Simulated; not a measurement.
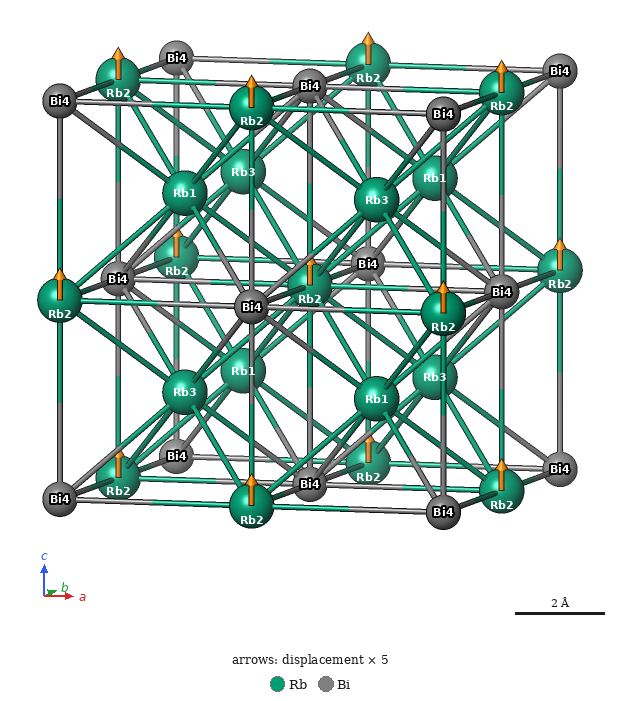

A symmetric starting cell of Rb3Bi. The orange arrows show how the atoms are displaced, magnified 5 times. The picture is a ball-and-stick view of the conventional cell (4 times the calculation's cell), seen slightly off an axis. Lengths and directions refer to the drawn axes.

Level of theory: DFT PBE, scalar-relativistic, plane waves, PAW. Set-up: plane-wave cutoff 420 eV; k-point mesh 8 × 8 × 8; occupations gaussian; smearing width 0.1 eV; no spin polarisation.

### Describe the change and its computed effect.

A single atom, Rb2, is moved by 0.15 Å along +c. No relaxation follows. The starting cell wasn't computed here and needn't be at equilibrium, so the pressure needn't be due to the change alone. Some distances before and after: Bi–Rb 4.508 → 4.358 to 4.658 Å, Rb–Rb 3.904 → 3.820 to 3.993 Å. The space group (tolerance 0.01 Å) goes from Fm-3m (No. 225) to I4mm (No. 107). The pressure is 0.5 GPa (not all of it need come from the change, since the unchanged cell can be under pressure at this level too). The largest force is 0.1 eV/Å, on Rb2, along −c. The forces mostly point back along the displacements (cosine −0.76).

Cost: the PBE single point behind this (4 atoms in its input) took 28 s on one thread (processor not recorded). The program was a development build.
